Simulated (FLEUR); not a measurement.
# Ge (Cmmm) in FLEUR: single point with PBEsol

Aim: the single point of Ge with PBEsol.

Everything below comes from runs of FLEUR MaX-R8.1 (later development tree). Logs are shortened: lines on timing, memory, paths and dates and some standing lists are left out, and cuts for length are marked.

## 1. The undisturbed crystal

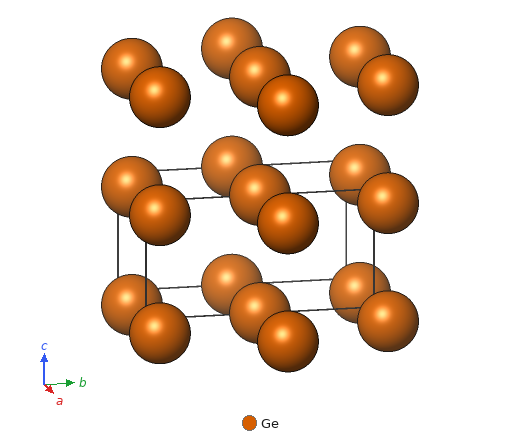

The structure, seen slightly off an axis (germanium orange).

This isn't the form of Ge at room conditions, which is diamond.

## 2. Single point, PBEsol (cell strained at random at fixed volume)

inp.xml reads:

```xml
<?xml version="1.0" encoding="UTF-8" standalone="no"?>
<fleurInput fleurInputVersion="0.39">
   <comment>
      Ge                                                                                                  
   </comment>
   <calculationSetup>
      <cutoffs Kmax="4.24" Gmax="13.2" GmaxXC="13.2" numbands="0"/>
      <scfLoop itmax="60" minDistance="0.00001" maxIterBroyd="15" imix="Anderson" alpha="0.05" precondParam="0.0" spinf="2.0" sdNocoIR="T"/>
      <coreElectrons ctail="T" frcor="F" kcrel="0" coretail_lmax="0"/>
      <xcFunctional name="PBEs" relativisticCorrections="F"/>
      <magnetism jspins="1"/>
      <soc l_soc="F" theta="0.0" phi="0.0" spav="F"/>
      <expertModes spex="0" secvar="F"/>
      <geometryOptimization l_f="T" forcealpha="1.0" forcemix="BFGS" epsdisp="0.0005" epsforce="0.0002"/>
      <ldaU l_linMix="F" mixParam="0.05" spinf="1.0"/>
   </calculationSetup>
   <cell>
      <bzIntegration valenceElectrons="22.0" mode="hist" fermiSmearingEnergy="0.00183747">
         <kPointListSelection listName="default-1"/>
         <!-- k-points included here -->
         <xi:include xmlns:xi="http://www.w3.org/2001/XInclude" href="kpts.xml"> </xi:include>
      </bzIntegration>
      <!-- symmetry operations included here -->
      <xi:include xmlns:xi="http://www.w3.org/2001/XInclude" href="sym.xml"> </xi:include>
      <bulkLattice scale="1.0">
         <bravaisMatrix>
            <row-1>    2.5832990760290659    -4.9747947298634800     0.0251824903364196</row-1>
            <row-2>    2.5701617000108463     4.9677366027880998     0.0146604952746468</row-2>
            <row-3>    0.0384729341707314    -0.0054575290478448     5.1649767670432247</row-3>
         </bravaisMatrix>
      </bulkLattice>
   </cell>
   <atomSpecies>
      <species name="Germanium (Ge)" element="Ge" atomicNumber="32">
         <mtSphere radius="2.31" gridPoints="791" logIncrement="0.016"/>
         <atomicCutoffs lmax="10" lnonsphr="10"/>
         <electronConfig flipSpins="F">
            <coreConfig>(1s1/2) (2s1/2) (2p1/2) (2p3/2)</coreConfig>
            <valenceConfig>(3s1/2) (3p1/2) (3p3/2) (4s1/2) (3d3/2) (3d5/2) (4p1/2) (4p3/2)</valenceConfig>
            <stateOccupation state="(4p1/2)" spinUp="0.333333" spinDown="0.333333"/>
            <stateOccupation state="(4p3/2)" spinUp="0.666667" spinDown="0.666667"/>
         </electronConfig>
         <energyParameters s="4" p="4" d="3" f="4"/>
         <lo type="SCLO" l="0" n="3" eDeriv="0"/>
         <lo type="SCLO" l="1" n="3" eDeriv="0"/>
         <lo type="SCLO" l="1" n="3" eDeriv="1"/>
         <lo type="HELO" l="2" n="4" eDeriv="0"/>
         <lo type="HELO" l="2" n="4" eDeriv="1"/>
         <lo type="SCLO" l="3" n="4" eDeriv="2"/>
      </species>
   </atomSpecies>
   <atomGroups>
      <atomGroup species="Germanium (Ge)">
         <relPos label="                   1">1.000/2.000 1.000/2.000 .0000000000</relPos>
         <force calculate="T" relaxXYZ="TTT"/>
      </atomGroup>
   </atomGroups>
   <output dos="F" band="F" slice="F">
      <checks vchk="F" cdinf="F"/>
      <bandDOS minEnergy="-.5*Htr" maxEnergy="0.5*Htr" sigma="0.015" storeEVData="T"/>
      <vacuumDOS vacdos="F" integ="F" star="F" nstars="0" locx1="0.0" locy1="0.0" locx2="0.0" locy2="0.0" nstm="0" tworkf="0.0"/>
      <unfoldingBand unfoldBand="F" supercellX="1" supercellY="1" supercellZ="1"/>
      <plotting iplot="0" polar="F">
         <plot TwoD="T" vec1="  1.0  0.0  0.0" vec2="  0.0  1.0  0.0" vec3="  0.0  0.0  1.0" zero="  0.0  0.0  0.0" file="plot"/>
      </plotting>
      <chargeDensitySlicing numkpt="0" minEigenval="0.0" maxEigenval="0.0" nnne="0" pallst="F"/>
      <specialOutput eonly="F"/>
      <moessbauerParams electricFieldGradient="T" isomerShift="T" coreHyperfine="T" valenceHyperfine="T"/>
      <magneticCircularDichroism mcd="F" energyLo="-10.0" energyUp="0.0"/>
   </output>
  <!-- We include the file relax.xml here to enable relaxations (see documentation) -->
  <xi:include xmlns:xi="http://www.w3.org/2001/XInclude" href="relax.xml"> <xi:fallback/> </xi:include>
</fleurInput>
```

crystal.txt reads:

```
Ge
&input cartesian=F /
1.3670230000  -2.6325480000  0.0133260000
1.3600710000  2.6288130000  0.0077580000
0.0203590000  -0.0028880000  2.7331880000
1.8897261246
1.0 1.0 1.0

1
32 0.5176120000  0.5148350000  -0.0070280000

&kpt div1=11 div2=11 div3=10 gamma=T /
```

Potentials or basis: all-electron, FLAPW.

The run is started by

```
inpgen -f crystal.txt -profile fastHighL
# inp.xml edited to the form shown
fleur_MPI
```

What it wrote:

```text
Welcome to FLEUR        (www.flapw.de)
      MaX-Release 8.1          (www.max-centre.eu)

 ========== k-point set info ==========
 Selected k-point list: default-1
 k-point list type: mesh
 11 x 11 x 10
 Number of k points: 606

 ------------Calculation Setup---------------------------
 Number of MPI-tasks      :            1
 Number of PE/node        :            1
 Number of OMP-threads    :            1
 Most efficient MPI parallelization for:
           1           2           3           6         101         202         303         606
 Additional eigenvalue parallelization possible
 Number of basis functions:          224
 Approximate size of matrices (H+S) per k-point:         0.001 GB
 --------------------------------------------------------
 Iteration:     1   Distance:       4.64601656 me/bohr^3
 Iteration:     2   Distance:       4.28865344 me/bohr^3
 Iteration:     3   Distance:       1.85647511 me/bohr^3
 Iteration:     4   Distance:       0.20367019 me/bohr^3
 Iteration:     5   Distance:       0.18374533 me/bohr^3
 Iteration:     6   Distance:       0.02650797 me/bohr^3
 Iteration:     7   Distance:       0.00679937 me/bohr^3
 Iteration:     8   Distance:       0.00250632 me/bohr^3
 Iteration:     9   Distance:       0.00052738 me/bohr^3
 Iteration:    10   Distance:       0.00049849 me/bohr^3
 Iteration:    11   Distance:       0.00002612 me/bohr^3
 Iteration:    12   Distance:       0.00000964 me/bohr^3

 ********************************************************************
 Run finished successfully
 Stop message:
   Structural relaxation: Done
 ********************************************************************
```

out.xml (last iteration):

```text
<iteration numberForCurrentRun="   13" overallNumber="   13">
         <energyParameters units="Htr">
            <atomicEP atomType="1" spin="1" branch="4s" branchLowest="-5.73" branchHighest="0.78" value="-0.0602732320"/>
            <atomicEP atomType="1" spin="1" branch="4p" branchLowest="-3.79" branchHighest="1.43" value="0.1732795981"/>
            <atomicEP atomType="1" spin="1" branch="3d" branchLowest="-9.99" branchHighest="-0.61" value="-0.6248115273"/>
            <atomicEP atomType="1" spin="1" branch="4f" branchLowest="-9.99" branchHighest="3.30" value="0.5459926157"/>
            <loAtomicEP atomType="1" spin="1" branch="3s" branchLowest="-49.91" branchHighest="-5.73" value="-5.7318668261"/>
            <loAtomicEP atomType="1" spin="1" branch="3p" branchLowest="-43.56" branchHighest="-3.79" value="-3.7975040211"/>
            <loAtomicEP atomType="1" spin="1" branch="3p" branchLowest="-43.56" branchHighest="-3.79" value="-3.7975040211"/>
            <heloAtomicEP atomType="1" spin="1" branch="4d" branchLowest="1.93" branchHighest="1.93" value="1.9281570386"/>
            <heloAtomicEP atomType="1" spin="1" branch="4d" branchLowest="1.93" branchHighest="1.93" value="1.9281570386"/>
            <loAtomicEP atomType="1" spin="1" branch="4f" branchLowest="-9.99" branchHighest="3.30" value="0.5459952214"/>
         </energyParameters>
         <eigenvalues>
            <eigenvaluesAt spin="1" ikpt="1" k_x="0.00000000" k_y="0.00000000" k_z="0.00000000">
                      -5.7318746461       -3.7962417457       -3.7954100559       -3.7944586877       -0.6383228142
                      -0.6367787718       -0.6338920058       -0.6309021823       -0.6298392710       -0.2032316607
                       0.4965454348        0.5236584416        0.6142074088        0.6292940986        0.7080343668
                       0.8410074657        0.8492256170        0.8590981919
            </eigenvaluesAt>
            <eigenvaluesAt spin="1" ikpt="2" k_x="0.00000000" k_y="0.00000000" k_z="0.10000000">
                      -5.7318740551       -3.7962410843       -3.7954095057       -3.7944695631       -0.6377901060
                      -0.6366560364       -0.6338688563       -0.6311173309       -0.6300407902       -0.1962178099
                       0.4123751981        0.5302550237        0.6207814180        0.6962368630        0.7383055659
                       0.8507037636        0.8555641823        0.8661386870
            </eigenvaluesAt>
            <eigenvaluesAt spin="1" ikpt="3" k_x="0.00000000" k_y="0.00000000" k_z="0.20000000">
                      -5.7318724885       -3.7962393144       -3.7954079927       -3.7944976365       -0.6370098005
                      -0.6357250401       -0.6338040892       -0.6316720519       -0.6305600468       -0.1753430071
                       0.2955486419        0.5492374121        0.6397444495        0.7242677229        0.8295931998
                       0.8729733036        0.8866466976        0.9132514005
            </eigenvaluesAt>
            <eigenvaluesAt spin="1" ikpt="4" k_x="0.00000000" k_y="0.00000000" k_z="0.30000000">
                      -5.7318705345       -3.7962371587       -3.7954060894       -3.7945321196       -0.6367785707
                      -0.6338496998       -0.6337233356       -0.6323568738       -0.6311943919       -0.1415377951
                       0.1893004393        0.5775495389        0.6679253186        0.7559675148        0.8646949370
                       0.9025253553        0.9184105868        0.9873345632
            </eigenvaluesAt>
         </eigenvalues>
         <bandgap value="0.0021457777" units="eV"/>
         <sumValenceSingleParticleEnergies value="-40.2626519112" units="Htr"/>
         <FermiEnergy value="0.2693845667" units="Htr"/>
         <valenceDensity>
            <mtCharges spin="1">
               <mtCharge atomType="1" total="20.2078073" s="3.2188263" p="6.9687413" d="10.0109316" f="0.0082231"/>
            </mtCharges>
            <spinDependentCharge spin="1" total="22.0000000" interstitial="1.7921927" mtSpheres="20.2078073"/>
            <totalCharge value="22.0000000000"/>
         </valenceDensity>
         <coreStates atomType="     1" atomicNumber=" 32" spin="1" kinEnergy="   1816.7303104004" eigValSum="  -1165.1387661695" lostElectrons=" 0.000000">
            <state n="1" l="0" j="0.5" energy="-401.9271490639" weight="1.0000000000"/>
            <state n="2" l="0" j="0.5" energy="-49.9091071163" weight="1.0000000000"/>
            <state n="2" l="1" j="0.5" energy="-44.3576561904" weight="1.0000000000"/>
            <state n="2" l="1" j="1.5" energy="-43.1877353571" weight="2.0000000000"/>
         </coreStates>
         <allElectronCharges>
            <spinDependentCharge spin="1" total="32.0000000" interstitial="1.7921927" mtSpheres="30.2078073"/>
            <totalCharge value="32.0000000000"/>
         </allElectronCharges>
         <moessbauerParams unitsHFF="kG" unitsIS="e/bohr^3" unitsEFG="Htr/bohr^2">
            <coreIsomerShift atomType="1" isTotal="31396.14495">
               <shell n="1" l="0" isomerShift="28504.47751"/>
               <shell n="2" l="0" isomerShift="2866.48288"/>
               <shell n="2" l="1" isomerShift="25.18455"/>
            </coreIsomerShift>
            <isomerShift atomType="1" nucleusRadius="0.0000986" averageDensity="31867.90103"/>
            <electricFieldGradient atomType="1" VXX="-0.08102" VYY="-0.41445" VZZ="0.49547" asymParam="0.67296">
            </electricFieldGradient>
         </moessbauerParams>
         <totalEnergy                                    value="    -2097.5525341952" units="Htr">
            <sumOfEigenvalues                            value="    -1205.4014180807">
               <coreElectrons value="-1165.1387661695"/>
               <valenceElectrons value="-40.2626519112"/>
            </sumOfEigenvalues>
            <densityCoulombPotentialIntegral value="-3244.0119211316"/>
            <densityEffectivePotentialIntegral value="-3346.5641424193"/>
            <chargeDenXCDenIntegral value="-78.1824727659"/>
            <FockExchangeEnergyValence value="0.0000000000"/>
            <FockExchangeEnergyCore value="0.0000000000"/>
            <atomTypeDependentContributions atomType="1">
               <electronNucleiInteractionDifferentMTs value="2522.8331469768"/>
               <MadelungTerm value="-15.6936782254"/>
            </atomTypeDependentContributions>
            <tkbTimesEntropy value="0.0001624511"/>
            <freeEnergy value="-2097.5526966463"/>
            <extrapolationTo0K value="-2097.5526154207"/>
         </totalEnergy>
         <totalForcesOnRepresentativeAtoms units="Htr/bohr">
            <forceTotal atomType="1" x="2.576730" y="-0.003529" z="0.019921" F_x="0.00000000" F_y="0.00000000" F_z="0.00000000"/>
         </totalForcesOnRepresentativeAtoms>
      </iteration>
```

Wall time 7.1 min (1 thread of Arm Neoverse V1, shared host); peak memory 0.1 GiB.

Results:

* Free energy: -57077.3166 eV
* Band gap on the k mesh: none (metal or under the smearing width)
* Valence electrons inside the program's atomic spheres: Ge 20.21 (radii Ge 2.31 bohr)

Core levels (eV from the Fermi level):
| atom | levels |
| --- | --- |
| 1 Ge | 1s1/2 -10944.3, 2s1/2 -1365.4, 2p1/2 -1214.4, 2p3/2 -1182.5 |
